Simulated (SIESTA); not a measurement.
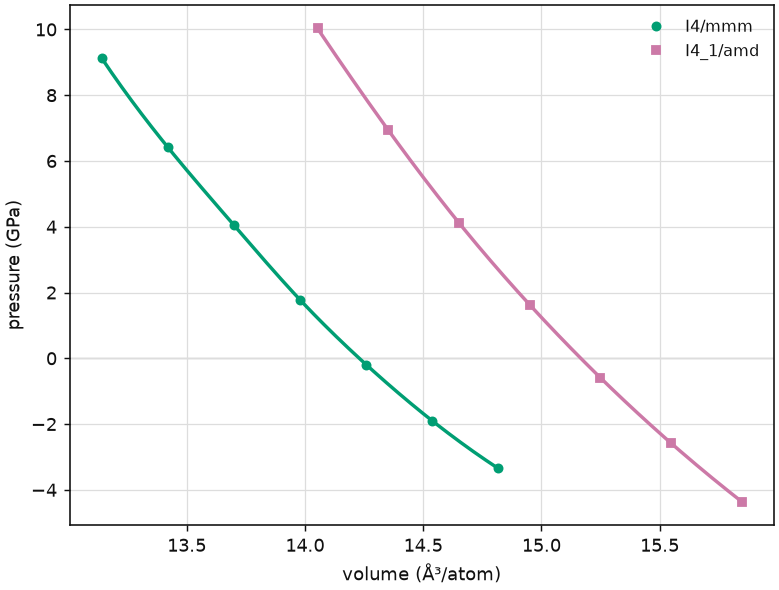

Pressure against volume, with one curve for each structure, for Si.

Settings that differ: I4/mmm: k mesh 13×13×13; I4_1/amd: k mesh 11×11×11.

The fitted equilibrium volumes, smallest first, are I4/mmm 14.234, I4_1/amd 15.164 Å³/atom. The fitted bulk moduli, smallest first, are I4/mmm 94.7, I4_1/amd 110.2 GPa. For I4/mmm, the pressure falls from 9.13 GPa at volume 13.14 Å³/atom to −3.35 GPa at 14.82 Å³/atom, and changes sign near 14.23 Å³/atom. For I4_1/amd, the pressure falls from 10.03 GPa at volume 14.053 Å³/atom to −4.36 GPa at 15.847 Å³/atom, and changes sign near 15.17 Å³/atom.

Calculation (SIESTA 5.4.2): DFT in numerical atomic orbitals with pseudopotentials, no spin polarisation; energies at scaled volumes of the given cell, shape and fractions fixed, counted from the fit's minimum, third-order Birch-Murnaghan fit. Level: PBEsol.

| setting | value |
| --- | --- |
| occupations | Fermi–Dirac |
| smearing width | 0.05 eV |
| potentials | PseudoDojo 0.4 standard, converted to PSML, two zetas on semicore shells |

Caveats: mulliken charges mean little with such far-reaching orbitals; the atomic fractions, and in a volume scan the shape, are frozen while scaling, which makes layered, chain and framework solids too stiff.

Timing: of two timed runs behind this (PBEsol equation of state), the shorter needed 3.1 min of wall time and the longer 5 min, on one thread of Arm Neoverse V1 or Intel Xeon 6975P-C (Granite Rapids). The hosts were shared with other jobs.
